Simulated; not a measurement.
Run report: GeSe₂, band-structure calculation

GeSe₂ (6 atoms in the cell), computed with DFT PBE, scalar-relativistic, plane waves, PAW, no spin polarisation.

The structure derives from an entry of the Crystallography Open Database. Figures and captions count atoms from 1; the log counts them from 0 in places.

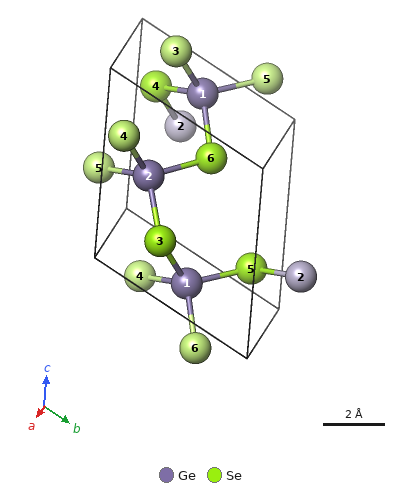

The input geometry (ball-and-stick view of the reduced cell, seen slightly off an axis; neighbours outside the cell are drawn fainter; atoms are numbered from 1 in the order of the input). Near neighbours in the crystal (not all of them lie inside the picture): Ge has 4 Se at 2.40 Å; Se has 2 Ge at 2.40 Å.

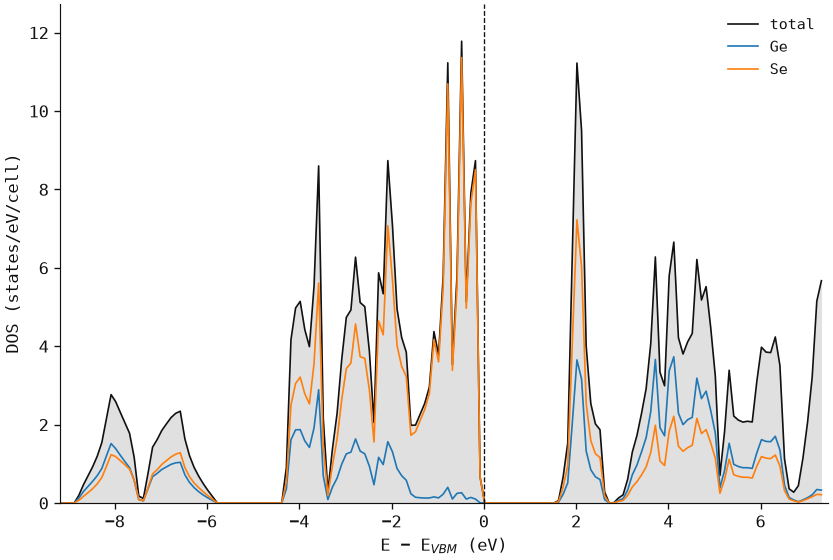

Density of states (projected on Löwdin-orthogonalised atomic shells), with energies from the valence-band top. There is a gap of 1.64 eV on the k-point mesh.

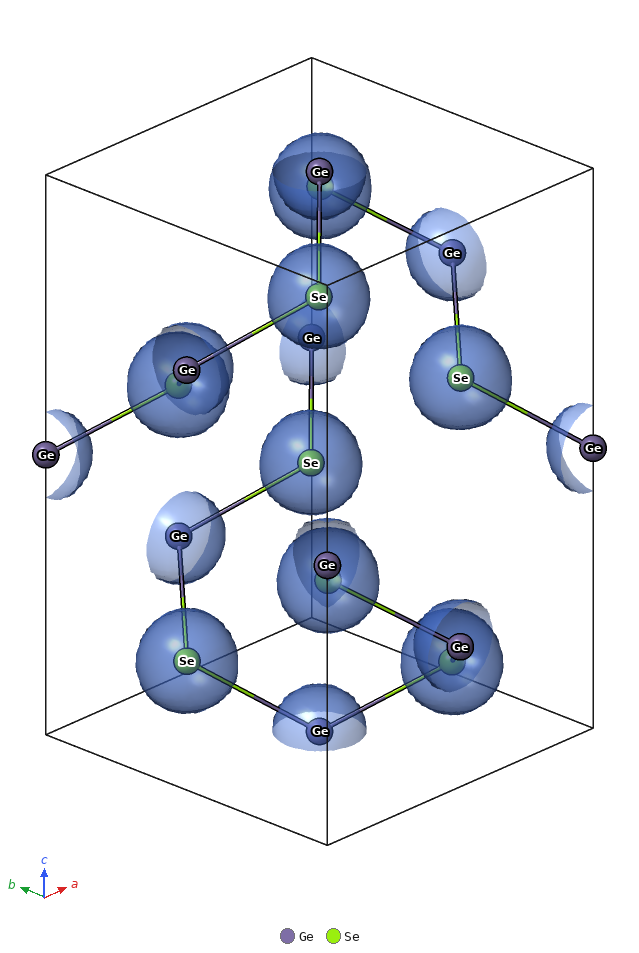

Isosurface of the valence charge density (pseudo) at 1 e/Å³ (blue), seen at an oblique angle. Sticks mark near contacts. The outline is the cell set on symmetry axes. At this value the density breaks into separate islands; it holds about 70 % of the electrons treated as valence (semicore included). It is pinched off along the Ge–Se (2.40 Å) contacts. On the grid the lowest density along these lines, outside the cores, is 0.57 e/Å³ (Ge–Se, 2.40 Å). The fields are those of the smooth PAW valence density.

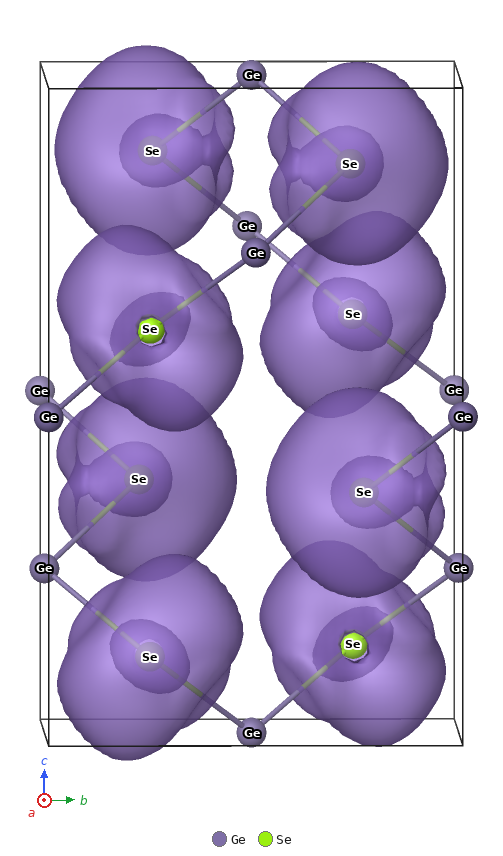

Isosurface of the ELF at 0.65 (purple), seen at an oblique angle. Only the valence region is drawn (cores and ρ < 0.01 e/Å³ removed). Sticks mark near contacts. The outline is the cell set on symmetry axes. Along the contacts the grid gives the following. Ge–Se (2.40 Å): the ELF is about 0.75 at the midpoint.

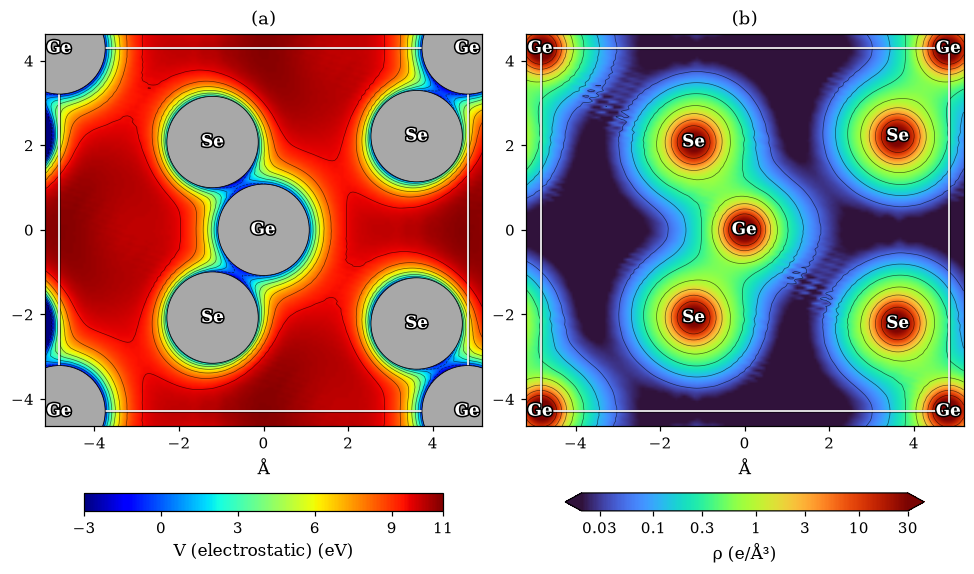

(a) electrostatic potential (local pseudopotential plus Hartree) felt by an electron; (b) valence electron density on the (11̄0) plane of the conventional cell. Grey discs, where drawn, cover atomic cores. The section cuts through Ge and Se sites. Ge–Se (2.40 Å): ρ at the midpoint is about 0.58 e/Å³. The density dies away to nearly zero in the voids. Outside the cores the potential energy rises away from the atoms and is highest about 2.5 Å from the nearest atoms; outside the discs it spans about 13 eV, and its zero is arbitrary.

The input that produced these results follows, with the program's output.

### The input
```yaml
crystal:
  lattice:
    - [-3.0337171414, 3.0337171414, 4.8256830474]
    - [3.0337171414, -3.0337171414, 4.8256830474]
    - [3.0337171414, 3.0337171414, -4.8256830474]
  atoms:
    - { symbol: Ge, position: [0.5, 0.5, 0.0] }
    - { symbol: Ge, position: [0.25, 0.75, 0.5] }
    - { symbol: Se, position: [0.3750274888, 0.8587220974, -0.0162757823] }
    - { symbol: Se, position: [0.1412779026, 0.1250021203, 0.5163053914] }
    - { symbol: Se, position: [0.8749978797, 0.3913032711, 1.0162757823] }
    - { symbol: Se, position: [0.6086967289, 0.6249725112, 0.4836946086] }
basis:
  ecutwfc: 420
kpoints:
  mp_grid: { grid: [6, 6, 6] }
  band_path:
    path:
      - [[0.0, 0.0, 0.0], [0.0, 0.0, 0.5], [0.25, 0.25, 0.25], [0.0, 0.5, 0.0], [0.0, 0.0, 0.0], [0.5, 0.5, -0.5], [0.34880356, 0.65119644, -0.34880356]]
      - [[-0.34880356, 0.34880356, 0.34880356], [0.0, 0.0, 0.0]]
      - [[0.0, 0.0, 0.5], [-0.19760712, 0.19760712, 0.5]]
      - [[0.5, 0.5, -0.19760712], [0.5, 0.5, -0.5]]
    npoints: 14
hamiltonian:
  xc: pbe
scf:
  occupations: { method: gaussian, width: 0.02 }
  n_extra_bands: 15
output:
  forces: true
  stress: true
  eigenvalues: true
  populations: true
  dos: { projected: true, de: 0.02, nscf_kmesh: { grid: [9, 9, 9] } }
  bader: true
  write_density: true
  write_potential: true
  elf: true
  volumetric_format: npy
```

Launch command:
```bash
dft run input.yaml --threads 2 --pin off --max-ram 5120MiB --backend cpu --events-out ev --progress --plain --runs-dir out
```

### Log
```
scf.n_extra_bands = 15 over 46 filled bands (N_el = 92.0): the run solves 61 bands
Engine: dft, aarch64-unknown-linux-gnu
Pseudopotentials: kind: paw
Pseudopotential: Ge, paw, valence charge 14, recommended cutoff 420 eV (normal), Ge.paw
Pseudopotential: Se, paw, valence charge 16, recommended cutoff 420 eV (normal), Se.paw
Functional definition: PBE
  parameter kappa = 0.804
  parameter beta = 0.06672455060314922
  exchange = pbe_x(kappa = kappa, mu = beta*pi^2/3)
  correlation = pbe_c(beta = beta)
Crystal: 6 atoms, lattice volume = 177.652 Å³
Basis set: ecut = 420 eV, 3433 PW (Γ), exchange–correlation on 90×90×90 points (8 copies of the dense FFT grid, shifted against one another)
Bands: 61, of which v1, the nominal top of the filled ones, is band 46 counted from 1 (45 counted from 0)
Symmetry: 4 space group operations
Space group: I-4 (ITA 82), of the structure as read, at distance tolerance 5.6e-5 Å
k-points: 36 of 216 (time reversal used)
Non-local potential: Ge, projectors of the file, l = 0: 2, l = 1: 2, l = 2: 3, l = 3: 1
Non-local potential: Se, projectors of the file, l = 0: 2, l = 1: 2, l = 2: 3, l = 3: 1
PAW form: soft (Blöchl's): semilocal exchange-correlation on the pseudo side does not see the compensation charge
PAW one-centre angular grid: Ge, 590 points (default); XC on 64 Gauss nodes
PAW one-centre angular grid: Se, 590 points (default); XC on 64 Gauss nodes
Initial density: superposition of atomic densities (neutral atoms: chi_scale 0, normalization atom), corrected by the library's trained network
Initial wavefunctions: pseudopotential atomic-orbital guess
Functional: x = pbe(κ = 0.804, μ = 0.2195149727645171), c = pbe(β = 0.06672455060314922)
SCF iter   1: F=—  HF=-30467.831343 eV  |F-HF|=—  |Δ(HF+E_count)|=         —  Δρ=1.06e-3  dr2=1.76e-3  ethr=1.77e-3  ⟨swp⟩=6.1  Hψ=8584  notcnv=0  defer=27
preconditioner: auto → Resta (q_TF=auto, 2.445 Å⁻¹)  ε∞=2.9  [insulator: Δε(μ)=1.641 eV  Ē_g=11.432 eV  σ=0.020 eV  W_gap=1.00  n_scr=50 (ndim 8)  ℏωp=15.8 eV  f_vac=0.172  D(μ)=0.00/eV (n_scr^D=0)  ε∞_Penn≈2.9]
SCF iter   2: F=—  HF=-30467.830784 eV  |F-HF|=—  |Δ(HF+E_count)|=   5.59e-4  Δρ=6.51e-4  dr2=4.73e-4  ethr=1.91e-6  ⟨swp⟩=2.0  Hψ=3743  notcnv=0  defer=287
SCF iter   3: F=—  HF=-30467.831024 eV  |F-HF|=—  |Δ(HF+E_count)|=   2.40e-4  Δρ=2.64e-4  dr2=8.88e-5  ethr=5.14e-7  ⟨swp⟩=2.0  Hψ=2845  notcnv=0  defer=287
SCF iter   4: F=—  HF=-30467.831227 eV  |F-HF|=—  |Δ(HF+E_count)|=   2.04e-4  Δρ=8.03e-5  dr2=1.04e-5  ethr=9.65e-8  ⟨swp⟩=2.0  Hψ=2485  notcnv=0  defer=287
SCF iter   5: F=—  HF=-30467.831245 eV  |F-HF|=—  |Δ(HF+E_count)|=   1.80e-5  Δρ=2.75e-5  dr2=1.06e-6  ethr=1.13e-8  ⟨swp⟩=2.0  Hψ=2845  notcnv=0  defer=287
SCF iter   6: F=—  HF=-30467.831245 eV  |F-HF|=—  |Δ(HF+E_count)|=   1.11e-7  Δρ=7.68e-6  dr2=1.37e-7  ethr=1.15e-9  ⟨swp⟩=2.0  Hψ=3565  notcnv=0  defer=287
SCF iter   7: F=-30467.831245 eV  HF=-30467.831245 eV  |F-HF|=2.09e-8  |Δ(HF+E_count)|=   8.01e-8  Δρ=2.40e-6  dr2=1.30e-8  ethr=1.09e-10  ⟨swp⟩=12.8  Hψ=15814  notcnv=0
SCF 1 converged in 7 iterations: F = -30467.831245 eV  dr2 = 1.30e-8
  greatest PAW one-centre occupation: 1.000 electrons in one spin orbital (limit 2), on the Se atom at site 3 (counted from 0), in its partial waves of l = 2
NSCF: frozen V_eff on 130 k-points
NSCF: frozen V_eff on 105 k-points
SCF converged after 7 iterations
Free energy (F): -30467.831245 eV
Harris-Foulkes:  -30467.831245 eV  (|F-HF|=2.09e-8)
Internal energy: -30467.831245 eV  (E = F + TS)
E sigma→0 (E₀):  -30467.831245 eV
Fermi energy:    5.715523 eV
--- Per-component energies (eV) ---
  E_band       = -2087.977722
  E_kinetic    = 691.038846
  E_local      = -16760.733185  (includes V_loc(G=0)·N_el)
  E_nonlocal   = -1543.203351
  E_hartree    = 7897.928508
  E_xc         = -564.671966
  E_vxc        = -517.331308  (∫ρ·V_xc dr)
  E_paw        = -11687.066492  (= ΣΔE_a)
  E_vpaw       = 246.389252  (= ΣTr[D̂ρ^β])
  E_aug_tail   = -0.001687  (compensation charges beyond the density's cutoff)
  E_ewald      = -8501.121919
  E_smearing   = -0.000000  (= −TS)
  E_closure    = -0.000000  (closes the sum)
  Σ components = -30467.831245   (vs F -30467.831245, Δ=0.00e0)
--- Forces (eV/Å), atoms counted from 1 ---
  atom   1  Ge     0.00000000     0.00000000     0.00000000
  atom   2  Ge     0.00000000     0.00000000     0.00000000
  atom   3  Se    -0.00052566    -0.00009252    -0.00029137
  atom   4  Se    -0.00009252     0.00052566     0.00029137
  atom   5  Se     0.00052566     0.00009252    -0.00029137
  atom   6  Se     0.00009252    -0.00052566     0.00029137
  max |Σ_I F_I| component: 7.33e-17 eV/Å
--- Stress (GPa, compression-positive) ---
        0.005290      -0.000000      -0.000000
        0.000000       0.005290      -0.000000
       -0.000000      -0.000000       0.000393
  P = ⅓ Tr σ = 0.0037 GPa (0.037 kbar)
--- Band table (eV; the first three rows and the last of 36) ---
  k-point 0: bands = ["-42.1284", "-42.1282", "-42.1282", "-42.1280", "-42.1275", "-42.1273", "-42.1272", "-42.1272", "-41.9778", "-41.9776", "-41.9776", "-41.9776", "-41.9219", "-41.9218", "-41.9218", "-41.9218", "-41.8907", "-41.8907", "-41.8907", "-41.8907", "-19.7482", "-19.7404", "-19.7404", "-19.7378", "-19.7292", "-19.7292", "-19.7118", "-19.7094", "-19.7085", "-19.7051", "-8.9360", "-7.1711", "-7.1711", "-6.8184", "-3.9467", "-0.8907", "0.6144", "0.6144", "1.4585", "1.8377", "3.2274", "3.2274", "3.3250", "4.5383", "4.5383", "4.8953", "6.5787", "7.3898", "7.6997", "9.2870", "9.2870", "9.8526", "11.4429", "11.6970", "11.6970", "12.6903", "13.3681", "13.6842", "14.0515", "14.0515", "14.2510"]
  k-point 1: bands = ["-42.1284", "-42.1282", "-42.1282", "-42.1280", "-42.1275", "-42.1272", "-42.1272", "-42.1272", "-41.9778", "-41.9776", "-41.9776", "-41.9776", "-41.9219", "-41.9218", "-41.9218", "-41.9218", "-41.8907", "-41.8907", "-41.8906", "-41.8906", "-19.7479", "-19.7415", "-19.7396", "-19.7369", "-19.7299", "-19.7298", "-19.7116", "-19.7089", "-19.7087", "-19.7052", "-8.8280", "-7.3259", "-7.1981", "-6.8744", "-3.7482", "-1.2054", "0.7198", "0.9106", "1.6308", "1.7547", "3.2471", "3.2539", "3.5189", "4.0977", "4.4623", "4.6352", "7.0059", "7.4446", "8.1128", "9.1020", "9.4059", "9.8977", "10.9938", "11.2029", "12.2986", "12.4341", "13.2612", "13.4009", "13.7954", "14.0856", "14.6925"]
  k-point 2: bands = ["-42.1284", "-42.1283", "-42.1282", "-42.1281", "-42.1274", "-42.1273", "-42.1272", "-42.1272", "-41.9777", "-41.9777", "-41.9777", "-41.9776", "-41.9218", "-41.9218", "-41.9218", "-41.9218", "-41.8907", "-41.8907", "-41.8906", "-41.8906", "-19.7469", "-19.7433", "-19.7375", "-19.7353", "-19.7318", "-19.7313", "-19.7110", "-19.7093", "-19.7079", "-19.7058", "-8.5290", "-7.6816", "-7.2297", "-7.0290", "-3.2486", "-1.8591", "1.0814", "1.3451", "1.5748", "2.0039", "2.8169", "3.2896", "3.9273", "4.1216", "4.3682", "4.4666", "7.0145", "7.1788", "8.5414", "9.1110", "9.3861", "9.7727", "10.1481", "11.3536", "12.0629", "12.4177", "13.0465", "13.4612", "13.7829", "14.0822", "14.6630"]
  k-point 35: bands = ["-42.1283", "-42.1283", "-42.1282", "-42.1282", "-42.1273", "-42.1273", "-42.1272", "-42.1272", "-41.9777", "-41.9777", "-41.9776", "-41.9776", "-41.9219", "-41.9219", "-41.9218", "-41.9218", "-41.8907", "-41.8907", "-41.8907", "-41.8907", "-19.7430", "-19.7429", "-19.7416", "-19.7416", "-19.7279", "-19.7279", "-19.7106", "-19.7105", "-19.7070", "-19.7069", "-8.1043", "-8.1041", "-7.2243", "-7.2243", "-2.4826", "-2.4824", "1.3327", "1.3327", "2.7906", "2.7909", "2.8849", "2.8849", "3.1307", "3.1311", "4.5325", "4.5325", "6.5358", "6.5360", "7.9556", "7.9556", "9.4579", "9.4582", "11.5152", "11.5152", "11.7174", "11.7181", "13.3837", "13.3837", "14.6522", "14.6528", "15.5225"]
--- Löwdin populations: 6 sites ---
  site symbol       q [e]
     0     Ge     13.5685
     1     Ge     13.5684
     2     Se     16.1461
     3     Se     16.1461
     4     Se     16.1461
     5     Se     16.1461
  spilling = 0.003032 (of n_electrons = 92.000000)
--- Bader charges: 6 sites ---
  site symbol  charge [e]  shift [e]
     0     Ge      0.9127     0.0012
     1     Ge      0.9127     0.0012
     2     Se     -0.4564     0.0006
     3     Se     -0.4564     0.0006
     4     Se     -0.4564     0.0006
     5     Se     -0.4564     0.0006
  estimated error of the sums over rays = 4.7e-4 e
```

### File populations.tsv
```
# site	symbol	l	j	q
# orbitals = lowdin
# n_electrons = 92.000000
# spilling = 0.003032
0	Ge	0_4S	-	1.348132
0	Ge	1_4P	-	2.222051
0	Ge	2_3D	-	9.998271
1	Ge	0_4S	-	1.348118
1	Ge	1_4P	-	2.222040
1	Ge	2_3D	-	9.998271
2	Se	0_4S	-	1.823027
2	Se	1_4P	-	4.323246
2	Se	2_3D	-	9.999777
3	Se	0_4S	-	1.823027
3	Se	1_4P	-	4.323246
3	Se	2_3D	-	9.999777
4	Se	0_4S	-	1.823027
4	Se	1_4P	-	4.323246
4	Se	2_3D	-	9.999777
5	Se	0_4S	-	1.823027
5	Se	1_4P	-	4.323246
5	Se	2_3D	-	9.999777
```

### Results in brief

```tsv
quantity	value
outcome	converged
space group (tolerance 0.01 Å)	I-42d (122)
electrons treated	92
free energy	−30467.8312 eV
Fermi energy	5.716 eV
gap on the k-point mesh	1.64 eV
gap on the band path	1.62 eV
pressure	0.00 GPa
largest force (length of the vector)	0.001 eV/Å
hardware	2 threads of Arm Neoverse V2, 24 GiB of memory available, shared host
wall time	2 min (CPU time 3.9 min)
peak memory	1 GiB
```
